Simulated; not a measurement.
Consider HfTi₁₄ (cell with a defect).

```
Hf Ti
1.0
     6.51101    0.00000    0.00000
     0.00000    6.51101    0.00000
     0.00000    0.00000    6.51101
Hf Ti
1 14
Cartesian
  1.3048 1.3048 1.3048
  3.2632 6.4848 6.4848
  6.4848 3.2632 6.4848
  6.4848 6.4848 3.2632
  3.2752 3.2752 6.3751
  3.2752 6.3751 3.2752
  4.7935 1.6273 1.6273
  6.3751 3.2752 3.2752
  1.6273 4.7935 1.6273
  1.6273 1.6273 4.7935
  3.3866 3.3866 3.3866
  5.2048 5.2048 1.3114
  5.2048 1.3114 5.2048
  1.3114 5.2048 5.2048
  4.9803 4.9803 4.9803
```

Computed without spin polarisation.

Level of theory: DFT PBE, scalar-relativistic, plane waves, PAW.

What can the converged valence pseudo-density and electron localisation function tell about the bonding?

Ti–Ti (2.66 Å): ρ is about 0.22 e/Å³ halfway; the ELF is about 0.10 at the midpoint: no localised pair shows between them.
Hf–Ti (2.72 Å): ρ is about 0.24 e/Å³ halfway; the ELF is about 0.10 at the midpoint (no localised pair shows between them).
Ti–Ti (2.73 Å): the density is about 0.24 e/Å³ at the midpoint; the ELF is about 0.25 at the midpoint; no shared electron pair shows on this line.
Ti–Ti (2.79 Å): ρ at the midpoint is about 0.2 e/Å³; the ELF is about 0.20 at the midpoint: no shared electron pair shows on this line.

Does the calculation make it a metal, or give it a gap?

It has no gap at the Fermi level in this calculation.

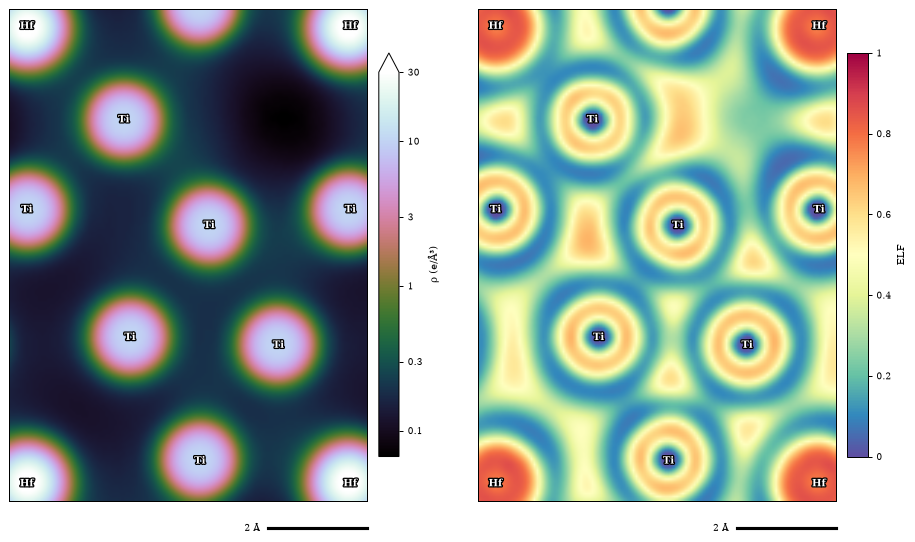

Computed valence pseudo-density and electron localisation function on the (101̄) plane of the calculation cell, in this order. 

The PBE relaxation behind this (15 atoms in its input) took 2 min of wall time on 4 threads of Intel Xeon Platinum 8488C (Sapphire Rapids), with a peak memory of 1.1 GiB. The command was `dft run input.yaml --threads 4 --pin off --max-ram 10240MiB --backend cpu --events-out ev --progress --plain --runs-dir out`. The host was shared, and the program was a development build.
